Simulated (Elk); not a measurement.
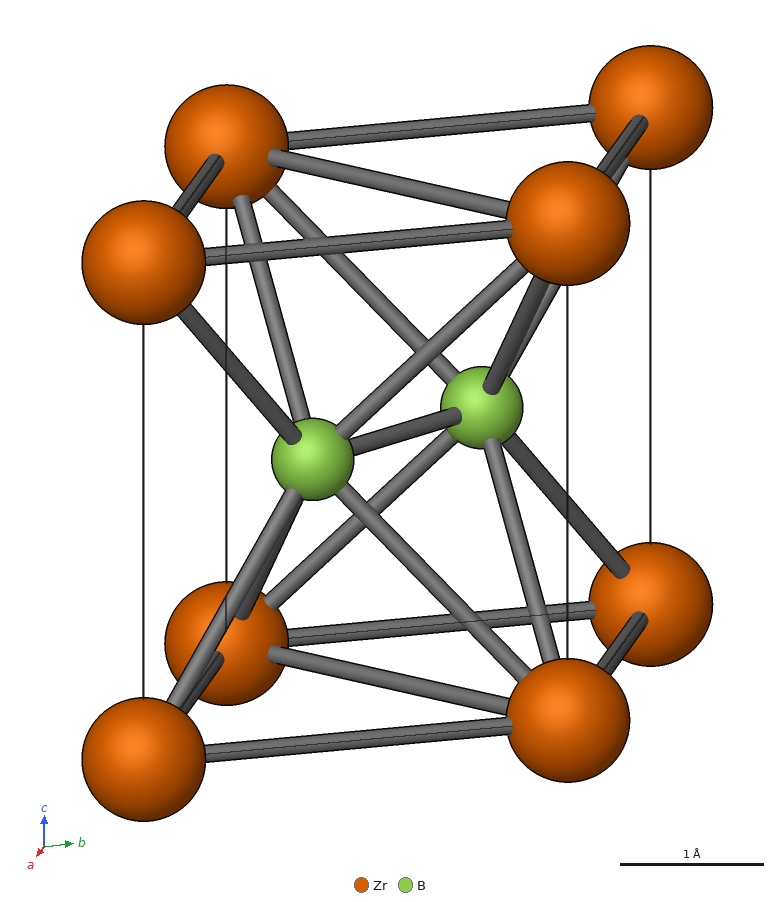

Ball-and-stick drawing of the structure, looking slightly off an axis. Thin lines show the conventional unit cell, with boundary atoms drawn in all their periodic places.

Sticks mark B–B up to 1.95 Å, B–Zr up to 3.24 Å, Zr–Zr up to 3.22 Å (cut-off distances).

Count the atoms and give the formula.

ZrB₂. The cell holds 1 Zr, 2 B, counting shared atoms by their share.

What kind of lattice is this?

Primitive hexagonal.

What space-group symmetry does the structure have?

P6/mmm (No. 191), with Zr on 1a and B on 2d.

To which structure type does it belong?

AlB₂ type.

The starting point was a structure as deposited in the Crystallography Open Database. The cell was then strained or its atoms displaced on purpose. It went into a calculation with Elk.

The Elk run behind this (3 atoms in its input) took 65 s on one thread of Intel Xeon Platinum 8488C (Sapphire Rapids). The command was `OMP_NUM_THREADS=1 elk`. The host was shared, so the time is rough.
